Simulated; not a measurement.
The input:

```
crystal:
  lattice:
    - [3.1837246441, 1.8381242803, 4.145862966]
    - [-3.1837246441, 1.8381242803, 4.145862966]
    - [0.0, -3.6762485606, 4.145862966]
  atoms:
    - { symbol: Cs, position: [0.0, 0.0, 0.0] }
    - { symbol: I, position: [0.5, 0.5, 0.5] }
    - { symbol: Cl, position: [0.70555472, 0.70555472, 0.70555472] }
    - { symbol: Cl, position: [0.29444528, 0.29444528, 0.29444528] }
kpoints:
  mp_grid: { grid: [5, 5, 5] }
  band_path:
    path:
      - [0.0, 0.0, 0.0]
      - [0.5, 0.5, 0.5]
      - [0.7022858762, 0.2977141238, 0.5]
      - [0.5, -0.2977141238, 0.2977141238]
      - [0.5, 0.0, 0.0]
      - [0.0, 0.0, 0.0]
      - [0.3988570619, -0.3988570619, 0.0]
      - [0.6011429381, 0.0, 0.3988570619]
      - [0.5, 0.0, 0.5]
    npoints: 8
scf:
  occupations: { method: fermi_dirac, width: 0.02 }
hamiltonian:
  xc: pbesol
  pseudopotentials: { kind: paw }
output:
  forces: true
  stress: true
  eigenvalues: true
  efg: { contact_densities: true }
  populations: true
  bader: true
  dos: { projected: true, de: 0.2, e_range: [-14, 8] }
```

What does the calculation give for the electronic structure? The path is Γ–T–H2–H0–L–Γ–S0–S2–F.

The bands leave a gap. The gap along this path is 2.17 eV and indirect, from the valence-band top at F to the conduction-band bottom between Γ and T; the smallest direct gap is 2.47 eV, at T. The top valence level at F is a single band, not degenerate (spin aside). The top valence band spans 0.9 eV and the lowest conduction band 0.5 eV. The direct gaps are 2.50 eV at H0, 2.50 eV at H2 and 2.57 eV at S0.

Spin-orbit coupling is left out, which matters for I.

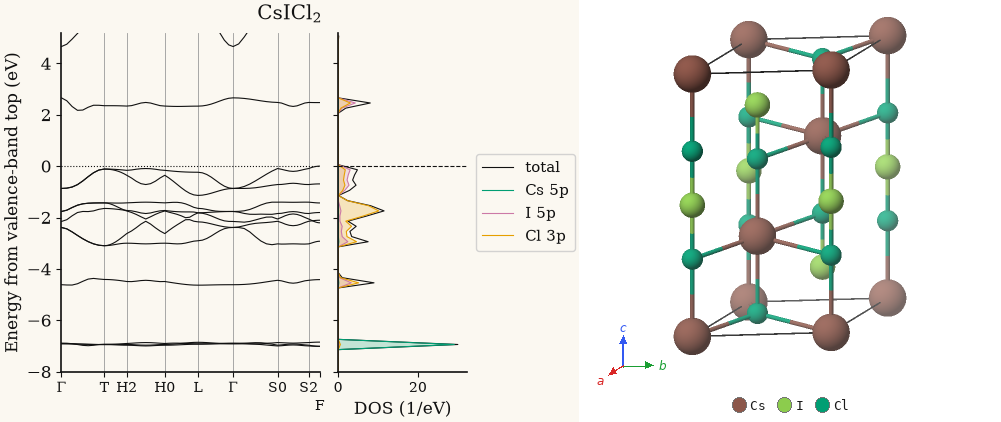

Band structure and density of states, beside the structure. Energies are counted from the top of the valence band. The path runs straight from each named point to the next. The partial curves are projected on Löwdin-orthogonalised atomic shells.

Run time: the run behind this (4 atoms in its input) needed 36 s of wall time on one thread (processor not recorded). The program was a development build.
